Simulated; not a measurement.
System: GaP, space group F-43m (No. 216).

The given structure:
```xyz
8
Lattice="5.4505 0.0000 0.0000 0.0000 -5.4505 0.0000 0.0000 0.0000 -5.4505" Properties=species:S:1:pos:R:3 pbc="T T T"
Ga    0.0000   -2.7252   -2.7252
Ga    2.7252    0.0000   -2.7252
Ga    2.7252   -2.7252    0.0000
Ga    0.0000    0.0000    0.0000
P     4.0879   -4.0879   -4.0879
P     1.3626   -1.3626   -4.0879
P     1.3626   -4.0879   -1.3626
P     4.0879   -1.3626   -1.3626
```

Calculation: one atom of a crystal moved along a line, all else fixed, by plane-wave density functional theory with PAW datasets, free energies less that of the undisturbed cell, pressure positive in compression; scalar-relativistic. Level: r2SCAN, no spin polarisation.

| setting | value |
| --- | --- |
| wave cutoff | 500 eV |
| k mesh | 6×6×6 |
| occupations | Gaussian |
| smearing width | 0.05 eV |
| k shift | (0, 0, 0) (mesh steps) |
| start | as given |
| moved atom | 1 |
| direction | (0.7071, −0.7071, 0) (Cartesian unit vector) |

The points at displacement −0.16, −0.08, 0.04, 0.12 and 0.2 follow from computed ones by symmetry.

Predict the energy change, force along the direction (sum over moved atoms) and pressure against displacement. The displacement runs from −0.2 Å to 0.2 Å.

The energy rises on both sides of the starting structure, which is therefore a minimum along this path. The energy change is 0.2235 eV/cell at displacement −0.20 Å and 0.2235 eV/cell at 0.20 Å; the lowest computed point is at displacement 0.00 Å (0.0000 eV/cell), and no other minimum shows. The force along the direction (sum over moved atoms) falls from 2.27 eV/Å at displacement −0.20 Å to −2.27 eV/Å at 0.20 Å, and changes sign near 0.00 Å. The pressure goes from 0.463 GPa at displacement −0.20 Å to 0.463 GPa at 0.20 Å, not monotonically, with a low of 0.043 GPa at 0.00 Å. The harmonic force constant k (E = k x²/2 near the start) is 11 eV/Å².

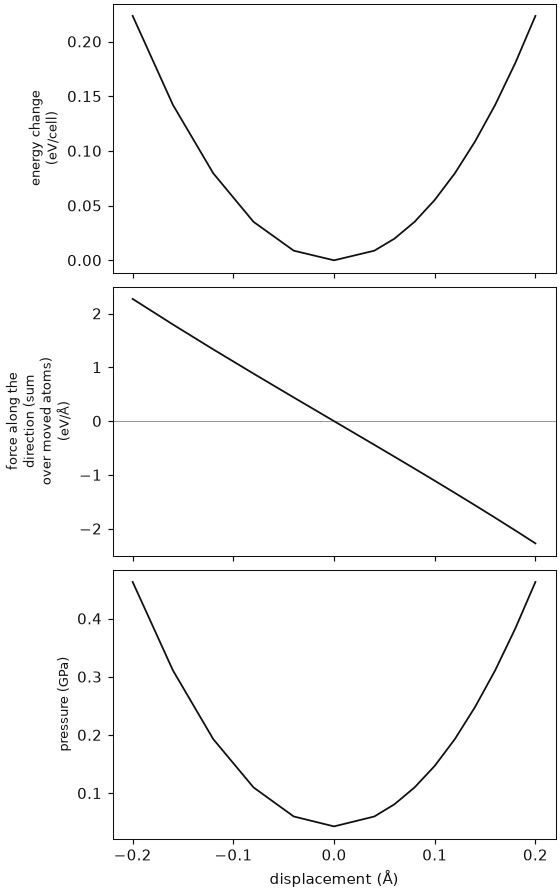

Limits of the calculation: reference crystal is not relaxed.

Time and hardware: 10 of the runs behind this (r2SCAN single point; inputs of 8 atoms) needed 16 to 38 s of wall time each (median 29 s), on 2 threads of Arm Neoverse V2 or virtual AMD Turin (Zen 5). Launch command: `dft run input.yaml --threads 2 --pin off --max-ram 5120MiB --backend cpu --events-out ev --progress --plain --runs-dir out`. The hosts were shared, and the program was a development build.
